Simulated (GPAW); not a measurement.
This input was run:

```python
from ase import Atoms
from ase.dft.bandgap import bandgap
from ase.io import write
from ase.units import GPa
from gpaw import GPAW, PW

atoms = Atoms(['Si', 'Si', 'Si', 'O', 'O', 'O', 'O', 'O', 'O'],
              cell=[[4.9165578074, 0.0, 0.0],
                    [-2.4582789037, 4.2578639604, 0.0],
                    [0.0, 0.0, 5.4316252501]],
              scaled_positions=[[0.46879823, 0.0, 0.6666666667],
                                [0.53120177, 0.53120177, 0.0],
                                [0.0, 0.46879823, 0.3333333333],
                                [0.73143979, 0.14453836, 0.4521804],
                                [0.85546164, 0.58690143, 0.1188470667],
                                [0.41309857, 0.26856021, 0.7855137333],
                                [0.26856021, 0.41309857, 0.2144862667],
                                [0.58690143, 0.85546164, 0.8811529333],
                                [0.14453836, 0.73143979, 0.5478196]],
              pbc=True)

calc = GPAW(mode=PW(800),
            xc='LDA',
            kpts={'size': (4, 4, 4), 'gamma': True},
            occupations={'name': 'fermi-dirac', 'width': 0.05},
            nbands=43,
            convergence={'density': 1e-05, 'energy': 1e-05},
            maxiter=150,
            txt='gpaw.txt')
atoms.calc = calc
energy = atoms.get_potential_energy()
forces = atoms.get_forces()
stress = atoms.get_stress()
calc.write('gs.gpw')
write('result.traj', atoms)
print(f'Energy: {energy:.6f} eV')
print('Forces (eV/A):')
print(forces.round(4))
print('Stress (GPa):', (stress / GPa).round(3))
print('Fermi level:', round(calc.get_fermi_level(), 4), 'eV')
print(f'Gap: {bandgap(calc)[0]:.4f} eV, direct: {bandgap(calc, direct=True)[0]:.4f} eV')

path = atoms.cell.bandpath('GMKGALHA,LM,KH', npoints=80, eps=1e-4)
bs_calc = calc.fixed_density(kpts=path, symmetry='off', nbands=66,
                             convergence={'bands': 'CBM+6.0', 'eigenstates': 1e-6}, txt='bands.txt')
bs = bs_calc.band_structure()
bs.write('bs.json')
print(f'Gap on the path: {bandgap(bs_calc)[0]:.4f} eV')
```

System: SiO2, space group P3_221, 9 atoms in the cell.

Method: LDA, the program's PAW data sets (release 1.2.1) made for this functional, no spin polarisation, no spin-orbit coupling, 4×4×4 k mesh, 800 eV cutoff, Fermi-Dirac smearing of 0.05 eV (GPAW).

What will the band structure look like? The path is Γ–M–K–Γ–A–L–H–A|L–M|K–H.

The material is gapped. The gap along this path is 5.75 eV and indirect, from the valence-band top at K to the conduction-band bottom at Γ; the smallest direct gap is 6.05 eV, between Γ and A. At M the top valence band lies only 0.03 eV lower. The top valence level at K is a single band, not degenerate (spin aside). The top valence band spans 0.6 eV and the lowest conduction band 3.1 eV. The direct gaps are 8.92 eV at L, 6.07 eV at Γ and 8.05 eV at M.

LDA, GGA and most meta-GGA functionals understate gaps.

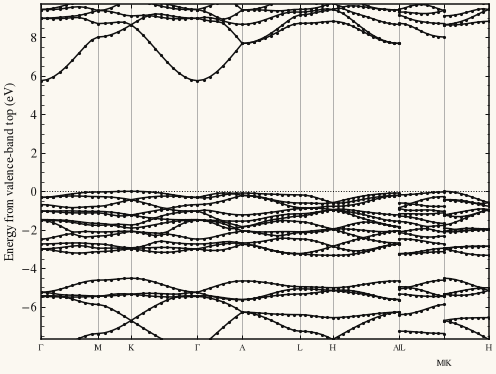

Band structure. Energies are counted from the top of the valence band.

The LDA band structure behind this (9 atoms in its input) took 6.8 min of wall time on one thread of Arm Neoverse V2. The host was shared, so the time is rough.
